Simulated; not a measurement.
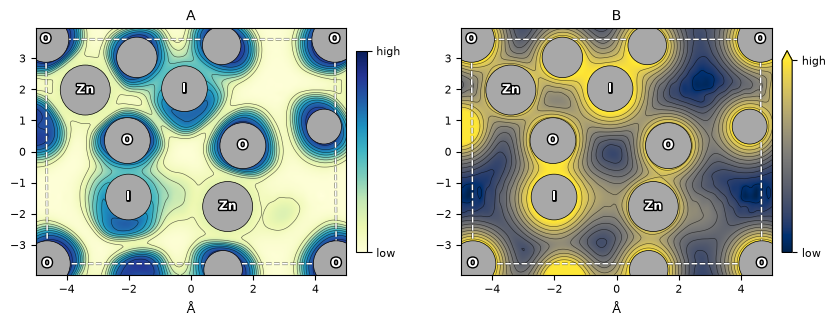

ZnI2O6: 2 fields on the (110) plane of the conventional cell, with unlabelled colour scales. Grey discs cover the atomic cores.

Space group P2₁; a cell that goes back to a database of computed crystals (as listed there, or changed since), not necessarily the ambient phase.

These are results of an electronic-structure code, DFT LDA, scalar-relativistic, plane waves, PAW, not measurements.

**The panels show electron localisation function and valence pseudo-density in some order. Assign them.**

Panel A: electron localisation function. Panel B: valence pseudo-density. From the grid: I–O (1.84 Å): ρ is about 1.2 e/Å³ halfway; the ELF peaks at about 0.75 in the valence shell of O, 0.6 Å from its nucleus, and is about 0.50 at the midpoint. Zn–O (2.03 Å): ρ is about 0.52 e/Å³ halfway; the ELF peaks at about 0.85 in the valence shell of O, 0.6 Å from its nucleus, and is about 0.20 at the midpoint; no shared electron pair shows on this line.

Timing: the LDA single point behind this (18 atoms in its input) took 2.5 min of wall time on 8 threads of Arm Neoverse V1, with a peak memory of 3.1 GiB. The host was shared, and the program was a development build.
